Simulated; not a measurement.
```
Ga N H
1.0
     0.00000    5.57438   -5.24317
     4.82756   -2.78719   -5.24317
    -4.82756   -2.78719   -5.24317
Ga N H
18 18 1
Cartesian
  -0.0036 3.7094 -7.8855
  3.2106 -1.8586 -7.8855
  -1.6187 0.9305 -13.1018
  1.5931 0.9202 -7.8648
  -3.2182 -1.8583 -7.8856
  1.6113 0.9306 -13.1030
  -0.0039 -1.8664 -13.1030
  -0.0038 -1.8472 -7.8649
  -1.6014 0.9203 -7.8654
  3.2305 1.8652 -10.4925
  1.6018 -0.9294 -5.2518
  -3.2363 1.8643 -10.4929
  -0.0035 1.8524 -5.2518
  -0.0035 -3.7360 -10.4928
  -0.0031 1.8555 -10.4955
  -1.6121 -0.9306 -10.4956
  -1.6094 -0.9299 -5.2527
  1.6051 -0.9307 -10.4954
  -0.0034 3.6894 -5.9217
  3.1934 -1.8473 -5.9223
  -1.6180 0.9304 -11.1323
  1.6041 0.9260 -5.8920
  -3.2014 -1.8477 -5.9219
  1.6121 0.9304 -11.1323
  -0.0034 -1.8672 -11.1327
  -0.0036 -1.8586 -5.8927
  -1.6114 0.9260 -5.8919
  -1.6138 -0.9319 -3.2797
  1.6020 -0.9292 -8.5242
  1.6065 -0.9319 -3.2791
  -0.0037 1.8517 -8.5236
  -0.0040 1.8575 -3.2794
  -0.0036 -3.7021 -8.4962
  3.2007 1.8475 -8.4948
  -1.6094 -0.9293 -8.5239
  -3.2088 1.8477 -8.4952
  -0.0057 -0.0039 -14.8793
```

Spin-polarised.

All numbers below come from DFT PBE, scalar-relativistic, plane waves, PAW.

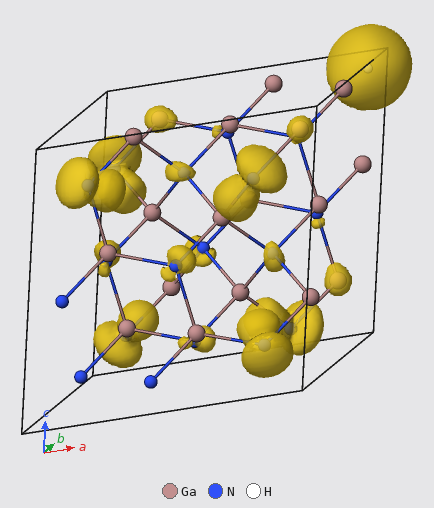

Ga18HN18 (cell with a defect). Isosurface of the spin density at +0.008 e/Å³ (yellow), seen slightly off an axis. Sticks mark near contacts.

### Which atoms carry the moments, and with what signs?

The largest spin moments sit on H: +0.5 μB in one cell of 37 atoms, with smaller moments on other sites: N (up to +0.05 μB): with much of the spin spread outside that site. The cell of the calculation (37 atoms) carries 1.0 μB of net spin moment.

The PBE relaxation behind this (37 atoms in its input) took 2 min on 4 threads of Intel Xeon Platinum 8124M (Skylake/Cascade Lake), with a peak memory of 2.1 GiB. Command: `dft run input.yaml --threads 4 --pin off --max-ram 10240MiB --backend cpu --events-out ev --progress --plain --runs-dir out`. The host was shared, and the program was a development build.
